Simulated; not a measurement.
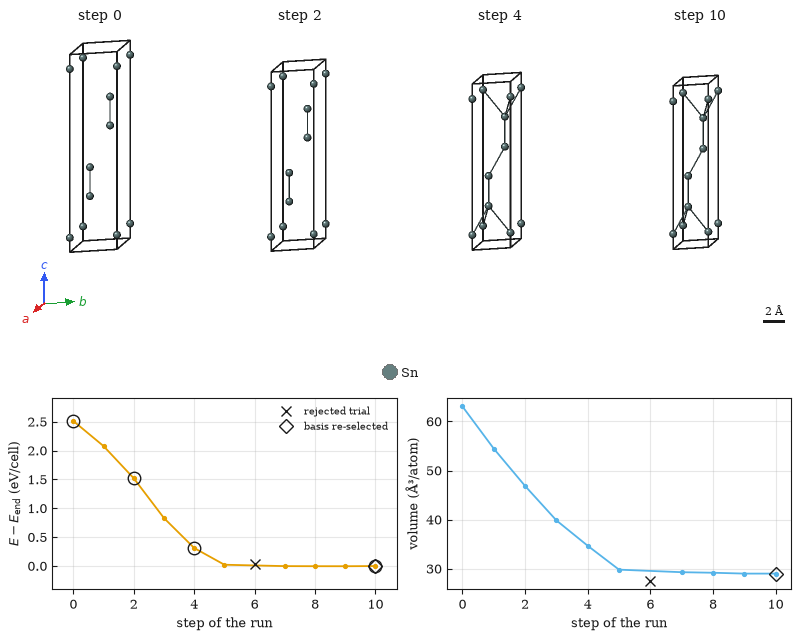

Frames of a relaxation of a crystal of Sn (set up in R-3m) (coarse preliminary run), marked on the history of the run. A ball-and-stick model of the conventional cell (3 times the calculation's cell), seen slightly off an axis. Lengths and directions refer to the drawn axes.

Case: 5 of 5 Li taken out, relaxed.

The calculation used DFT r2SCAN, scalar-relativistic, plane waves, PAW. Settings: plane-wave cutoff 500 eV; k-point mesh 6 × 6 × 6; occupations gaussian; smearing width 0.1 eV; no spin polarisation; cell and atoms relaxed; force threshold 0.0325 eV/Å; at most 70 steps.

What happens along the run?

The largest moves relative to the cell, 0.35 Å, are those of Sn atoms. The drawn cell changes as follows: a = b 4.707 → 3.511 Å (−25.4 %), c 19.720 → 16.309 Å (−17.3 %); the volume changes by −54.0 %. Some distances before and after: Sn–Sn 4.584 → 3.109 Å, Sn–Sn 2.882 → 3.079 Å. New near contacts form: Sn–Sn (4.58 → 3.11 Å). The space group stays R-3m (No. 166). The energy falls by 2.513 eV per cell of the calculation in 8 accepted moves (10 points after the start). The largest force component goes from 0.065 to 0.014 eV/Å. Pressure: −3.53 GPa at the start and 0.04 GPa at the end. The line search rejected the trial step at point 6 of the run, counted from 0. At 1 point the geometry stayed and the basis and grid were re-selected for the new cell (energy shift of 3.1 meV per cell of the calculation at most each time). Energy changes below include the shifts from bases selected anew. From step 0 to 2: Sn atoms move most (0.13 Å), volume −25.7 %, energy −0.992 eV per cell of the calculation. From step 2 to 4: Sn atoms move most (0.17 Å), volume −26.0 %, energy −1.208 eV per cell of the calculation. From step 4 to 10: Sn atoms move most (0.07 Å), volume −16.3 %, energy −0.313 eV per cell of the calculation.

```json
{"step": "0", "E − E(0), meV/atom": "0.00", "largest force component, eV/Å": "0.0646", "pressure, GPa": "-3.53", "volume, Å³/atom": "63.061", "note": ""}
{"step": "1", "E − E(0), meV/atom": "-217.30", "largest force component, eV/Å": "0.3531", "pressure, GPa": "-4.31", "volume, Å³/atom": "54.474", "note": ""}
{"step": "2", "E − E(0), meV/atom": "-496.24", "largest force component, eV/Å": "0.8009", "pressure, GPa": "-5.34", "volume, Å³/atom": "46.870", "note": ""}
{"step": "3", "E − E(0), meV/atom": "-841.03", "largest force component, eV/Å": "0.9544", "pressure, GPa": "-5.76", "volume, Å³/atom": "39.858", "note": ""}
{"step": "4", "E − E(0), meV/atom": "-1100.38", "largest force component, eV/Å": "0.7129", "pressure, GPa": "-5.17", "volume, Å³/atom": "34.691", "note": ""}
{"step": "5", "E − E(0), meV/atom": "-1245.35", "largest force component, eV/Å": "0.3523", "pressure, GPa": "-0.02", "volume, Å³/atom": "29.823", "note": ""}
{"step": "6", "E − E(0), meV/atom": "-1240.14", "largest force component, eV/Å": "0.1243", "pressure, GPa": "1.87", "volume, Å³/atom": "27.561", "note": "rejected"}
{"step": "7", "E − E(0), meV/atom": "-1257.31", "largest force component, eV/Å": "0.0111", "pressure, GPa": "-0.44", "volume, Å³/atom": "29.304", "note": ""}
{"step": "8", "E − E(0), meV/atom": "-1258.07", "largest force component, eV/Å": "0.0319", "pressure, GPa": "-0.18", "volume, Å³/atom": "29.194", "note": ""}
{"step": "9", "E − E(0), meV/atom": "-1258.27", "largest force component, eV/Å": "0.0138", "pressure, GPa": "0.02", "volume, Å³/atom": "29.019", "note": ""}
{"step": "10", "E − E(0), meV/atom": "-1256.74", "largest force component, eV/Å": "0.0137", "pressure, GPa": "0.04", "volume, Å³/atom": "29.019", "note": "same geometry, new basis"}
```

Timing: the r2SCAN cell relaxation behind this (2 atoms in its input) needed 58 s on 2 threads of Arm Neoverse V1, with a peak memory of 0.71 GiB. Launch command: `dft run input.yaml --threads 2 --pin off --max-ram 5120MiB --backend cpu --events-out ev --progress --plain --runs-dir out`. The host was shared, and the program was a development build.
